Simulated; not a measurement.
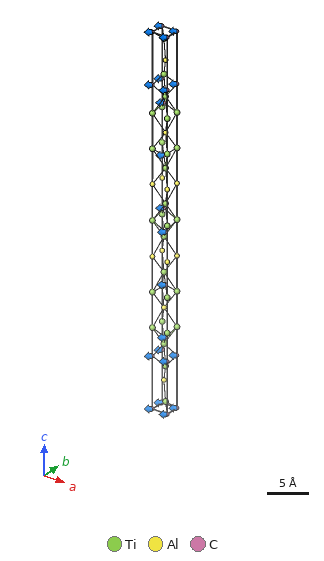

A crystal of Ti5Al2C3 (R-3m): the whole C sublattice is shifted rigidly, towards the nearest copy of atom 8 (C) at 3.064 Å, all else fixed. The picture shows the reference cell. The blue arrows give the direction of positive displacement. The picture is a ball-and-stick view of the conventional cell (3 times the calculation's cell), seen slightly off an axis. Lengths and directions refer to the drawn axes.

All numbers below come from an electronic-structure code, DFT r2SCAN, scalar-relativistic, plane waves, PAW. Settings: plane-wave cutoff 500 eV; k-point mesh 12 × 12 × 12; occupations gaussian; smearing width 0.15 eV; no spin polarisation. Energies (free energies at the smearing named) are counted from the relaxed crystal.

```xyz
10
Lattice="1.5318 0.8844 16.1732 -1.5318 0.8844 16.1732 0.0000 -1.7688 16.1732" Properties=species:S:1:pos:R:3 pbc="T T T"
Ti    0.0000    0.0000   24.2599
Ti    0.0000    0.0000   38.0638
Ti    0.0000    0.0000   33.4914
Ti    0.0000    0.0000   15.0283
Ti    0.0000    0.0000   10.4559
Al    0.0000    0.0000   28.9245
Al    0.0000    0.0000   19.5952
C     0.0000    0.0000   41.7276
C     0.0000    0.0000    6.7921
C     0.0000    0.0000    0.0000
```

Q: Predict the energy profile (the displacement: −0.300, −0.150, 0.000, 0.075, 0.225 Å).

A:
```csv
displacement (Å),ΔE (eV/cell)
−0.300,2.06
−0.150,0.52
0.000,0.00
0.075,0.13
0.225,1.17
```

The lowest computed point lies at the displacement 0.00 Å (0.00 eV/cell). The end points stand at 2.06 eV/cell (−0.30 Å) and 1.17 eV/cell (0.225 Å). The curvature at zero is about 46 eV/Å² per cell. At the highest point the shortest interatomic distance is 1.86 Å, against 2.07 Å in the reference. The distortion takes the space group from R-3m to C2.

Time and hardware: 5 of the runs behind this (r2SCAN single point; inputs of 10 atoms) needed 51 s to 4.3 min of wall time each (median 4 min), on 2 threads of Intel Xeon 6975P-C (Granite Rapids) or virtual AMD Turin (Zen 5). Launch command: `dft run input.yaml --threads 2 --pin off --max-ram 5120MiB --backend cpu --events-out ev --progress --plain --runs-dir out`. The hosts were shared with other jobs. The program was a development build.
